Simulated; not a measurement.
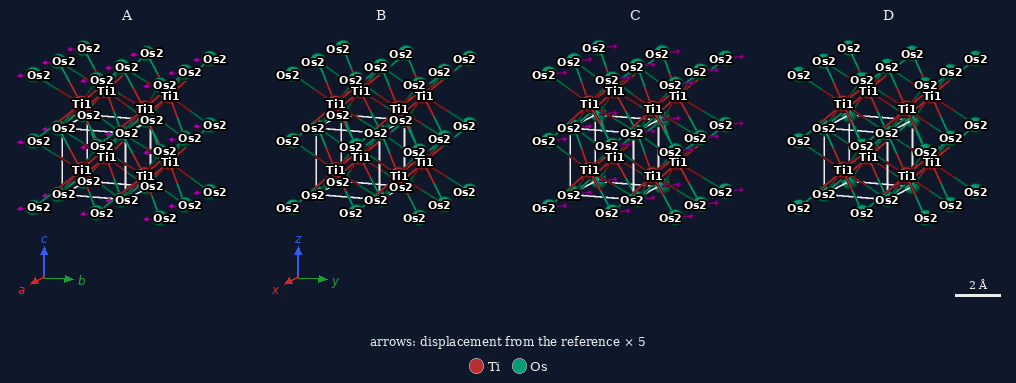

A scan of crystalline TiOs (Pm-3m): the whole Os sublattice is shifted rigidly, along Cartesian [1 -1 0], all else fixed. Style: ball-and-stick. Shown: the cell of the calculation, repeated 2 × 2 × 2 with one cell outlined, slightly off an axis. Purple arrows: displacements from the reference.

All numbers below come from an electronic-structure code, DFT PBEsol, scalar-relativistic, plane waves, PAW. Set-up: plane-wave cutoff 420 eV; k-point mesh 16 × 16 × 16; occupations gaussian; smearing width 0.15 eV; no spin polarisation. Energies (free energies at the smearing named) are counted from the cell as listed in its source, which wasn't relaxed.

**Order these geometries by energy, lowest first.**

Lowest first: D (the displacement 0.00 Å, 0.0 meV/cell), B (the displacement −0.10 Å, 35.5 meV/cell), A (the displacement 0.175 Å, 110.5 meV/cell), C (the displacement −0.20 Å, 145.2 meV/cell). Over the whole scan: the lowest computed point lies at the displacement 0.00 Å (0.0 meV/cell). A fit over the points gives a curvature at zero of about 7.1 eV/Å² per cell. The well is symmetric. At the highest point the shortest interatomic distance is 2.51 Å, against 2.67 Å in the reference. The distortion takes the space group from Pm-3m to Amm2.

Timing: 6 of the runs behind this (PBEsol single point; inputs of 2 atoms) needed 6.1 to 10 s of wall time each (median 9.8 s), on one thread of Arm Neoverse V1 (where recorded). Some hosts were shared, and the program was a development build.
